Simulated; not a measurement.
A periodic structure is given below.

```cif
data_structure
_symmetry_space_group_name_H-M 'P 1'
_symmetry_Int_Tables_number 1
_cell_length_a 3.8889
_cell_length_b 3.8678
_cell_length_c 6.3963
_cell_angle_alpha 89.959
_cell_angle_beta 89.972
_cell_angle_gamma 119.589
_cell_volume 83.66
loop_
_atom_site_label
_atom_site_type_symbol
_atom_site_fract_x
_atom_site_fract_y
_atom_site_fract_z
_atom_site_occupancy
Al1 Al 0.34990 0.66439 0.00426 1
Al2 Al 0.68551 0.34990 0.49674 1
As1 As 0.37892 0.66914 0.35998 1
As2 As 0.67296 0.31707 0.89102 1
```

What would you see if this were drawn?

The material is AlAs. Symmetry: P1 (translations only). It is a distorted form of a primitive hexagonal structure, space group P6_3mc (No. 186) within 0.45 Å: wurtzite. Counting shared atoms by their share gives 2 Al, 2 As, or 4 atoms. The Al atoms are each bonded to four As in a distorted tetrahedral arrangement at 2.27 to 2.52 Å. Each As atom has four Al in a distorted tetrahedral arrangement at 2.27 to 2.52 Å around it. The bonds build a three-dimensional framework.

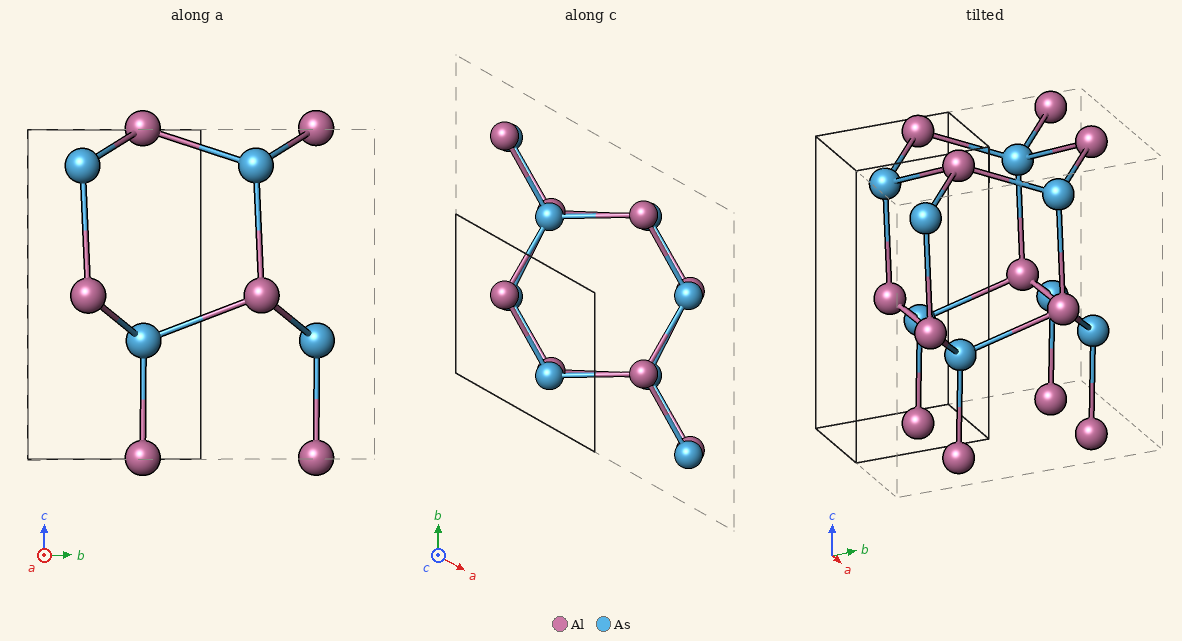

We look at a ball-and-stick model of the crystal along the a axis, along the c axis and slightly off an axis. A 2×2×1 array of cells is drawn; the unit cell has the solid edges. Colours: aluminium pink, arsenic blue.

Its origin is a structure listed in the Materials Project. The cell was then strained or its atoms displaced on purpose. A calculation with the program used it as input.

At this level of theory the cell isn't at rest (compressed, at 11 GPa and force components up to 1.6 eV/Å), so its distances can differ from those at equilibrium, the more so the softer the solid.

Cost: the PBE single point behind this (4 atoms in its input) took 26 s (wall time) on one thread (processor not recorded). The command was `dft run input.yaml --threads 1 --pin off --max-ram 1331MiB --backend cpu --events-out ev --progress --plain --runs-dir out`. The program was a development build.
